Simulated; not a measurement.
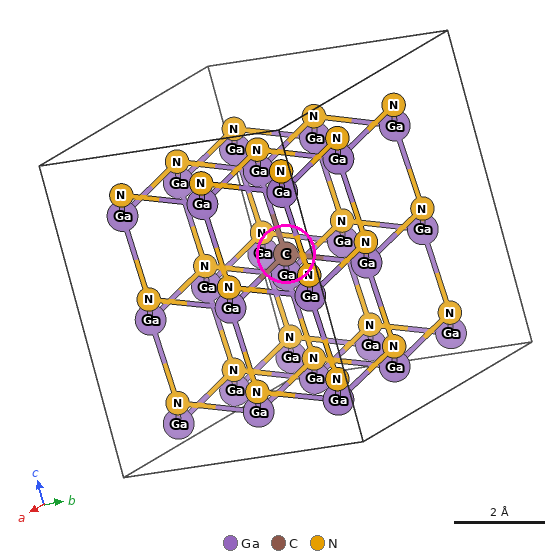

A ball-and-stick rendering, viewed slightly off an axis. One supercell is framed, with atoms on its boundary repeated. The host is GaN, in a cell of 54 sites, and the cell is neutral. A ring marks the defect's site.

What kind of defect was put in?

Carbon on a nitrogen site (a substitutional impurity). It is bonded to four Ga in a tetrahedral arrangement at about 2.0 Å.

Electronic-structure method: DFT PBE, scalar-relativistic, plane waves, PAW. Parameters: an energy cutoff of 420 eV, 1×1×1 k-mesh, Gaussian smearing of 0.01 eV, collinear spins.

Does the cell have a net magnetic moment?

Yes, a net moment of 1.0 μB per cell in this solution.

The atoms were relaxed in the host's cell with DFT PBE, scalar-relativistic, plane waves, PAW.

Time and hardware: the PBE relaxation behind this (54 atoms in its input) took 39 s of wall time on 4 threads of Arm Neoverse V2, with a peak memory of 1.4 GiB. The machine was shared with other jobs. The program was a development build.
